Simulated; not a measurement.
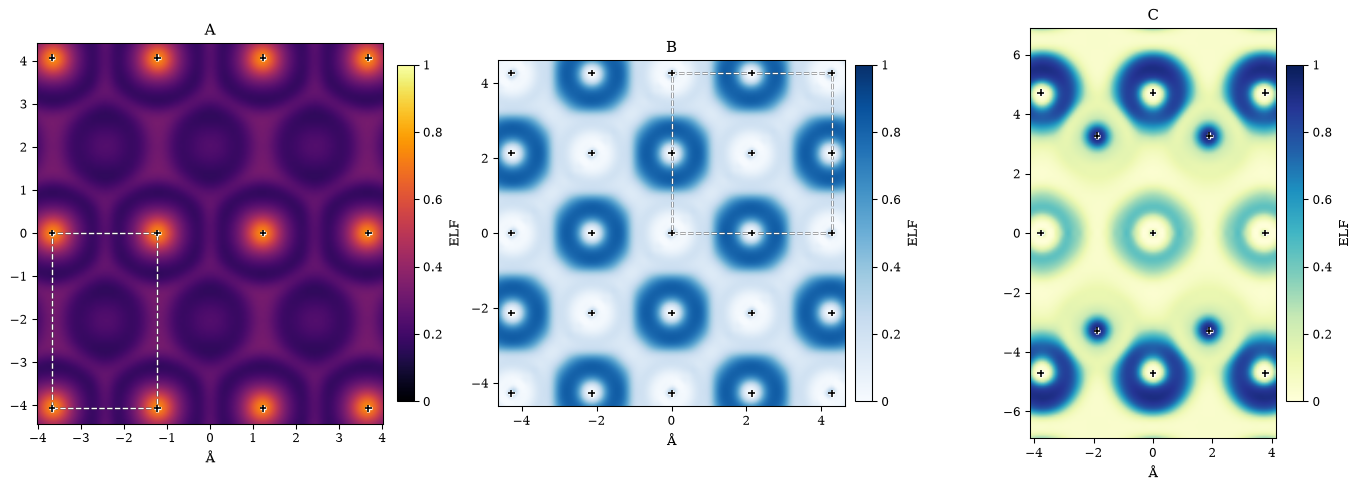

The electron localisation function of 3 systems, each on a plane through atoms (crosses mark nuclei in the plane).

Level of theory: Kohn-Sham DFT of a periodic cell, PBE, built-in PAW.

System 1: Ni, the (100) plane of the conventional cell. Space group P6₃/mmc; a cell that goes back to a database of computed crystals (as listed there, or changed since), not necessarily the ambient phase; computed pressure about 7 GPa in this cell; spin-polarised.

```
CELL_PARAMETERS angstrom
2.44802 0.00000 0.00000
-1.22401 2.12005 0.00000
0.00000 0.00000 4.07281
ATOMIC_POSITIONS crystal
Ni 0.66667 0.33333 0.75000
Ni 0.33333 0.66667 0.25000
```

System 2: TlCu2S2, the (100) plane of the conventional cell. Space group I4/mmm; not relaxed (largest force 0.6 eV/Å).

```
Tl Cu S
1.0
     3.77710    0.00000    0.00000
     0.00000    3.77710    0.00000
     0.00000    0.00000   13.11152
Tl Cu S
2 4 4
Direct
  0.00000 0.00000 0.00000
  0.50000 0.50000 0.50000
  0.50000 0.00000 0.25000
  0.00000 0.50000 0.75000
  0.00000 0.50000 0.25000
  0.50000 0.00000 0.75000
  0.50000 0.50000 0.14000
  0.00000 0.00000 0.64000
  0.00000 0.00000 0.36000
  0.50000 0.50000 0.86000
```

System 3: GaN, the (010) plane of the conventional cell. Space group Fm-3m; a cell that goes back to a database of computed crystals (as listed there, or changed since), not necessarily the ambient phase.

Question: Match each panel to its system.

Answer: Panel A is system 1, Ni: the plane holds Ni. Ni–Ni (2.45 Å): the ELF is about 0.25 at the midpoint; no localised pair shows between them. Panel B is system 3, GaN: the plane holds Ga and N. Ga–N (2.14 Å): the ELF peaks at about 0.85 in the valence shell of N, 0.7 Å from its nucleus, and is about 0.35 at the midpoint. Panel C is system 2, TlCu2S2: the plane holds Tl, Cu and S. Cu–S (2.38 Å): the ELF peaks at about 0.85 in the valence shell of S, 0.8 Å from its nucleus, and is about 0.40 at the midpoint.

Time and hardware: 3 timed runs behind this (PBE single point; inputs of 2 to 5 atoms) took 0.81 to 5.3 s of wall time each, on 2 threads of Arm Neoverse V2. Launch command: `dft run input.yaml --threads 2 --pin off --max-ram 5632MiB --backend cpu --events-out ev --progress --plain --runs-dir out`. The hosts were shared, so the times are rough. The program was a development build.
